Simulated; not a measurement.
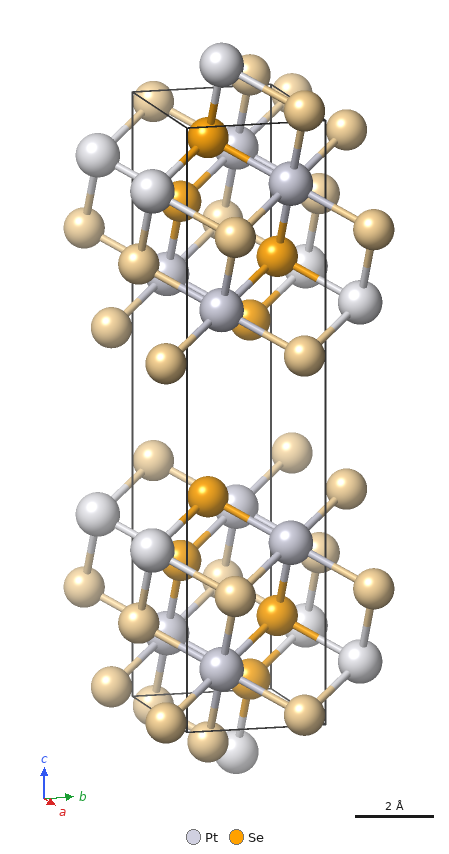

Shown here is a ball-and-stick view of the crystal, taken slightly off an axis. The frame is the conventional unit cell; atoms at its boundary are shown with their periodic copies. Bonded atoms from the next cells complete the picture, in fainter colours. Cell: a = 5.062 Å, b = 3.724 Å, c = 15.900 Å, α = 90.00°, β = 90.00°, γ = 90.00°.

Explain the picture.

- Formula: PtSe$_{2}$.
- The space group is P2_1/m (No. 11); the lattice is primitive monoclinic.
- With Z = 4, the cell contains 4 Pt, 8 Se.
- Pt takes two kinds of site: 2e with five Se in a distorted square pyramidal arrangement at about 2.5 Å; 2e with six Se in a distorted octahedral arrangement at about 2.5 Å.
- With the bonds drawn, the coordination numbers are Se 2 to 3 (mean 2.8).
- The bonds build PtSe2 chains along [010].

The initial geometry was a structure as deposited in the Crystallography Open Database. The crystal was then opened or pressed together across a cut. The program was used for an electronic-structure calculation on it.

At this level of theory the run's own cell isn't at rest (force components up to 0.8 eV/Å), so its distances can differ from those at equilibrium, the more so the softer the solid.

Time and hardware: the PBE single point behind this (12 atoms in its input) took 81 s of wall time on 2 threads of virtual AMD Turin (Zen 5), with a peak memory of 2.8 GiB. Launch command: `dft run input.yaml --threads 2 --pin off --max-ram 5120MiB --backend cpu --events-out ev --progress --plain --runs-dir out`. The host was shared, and the program was a development build.
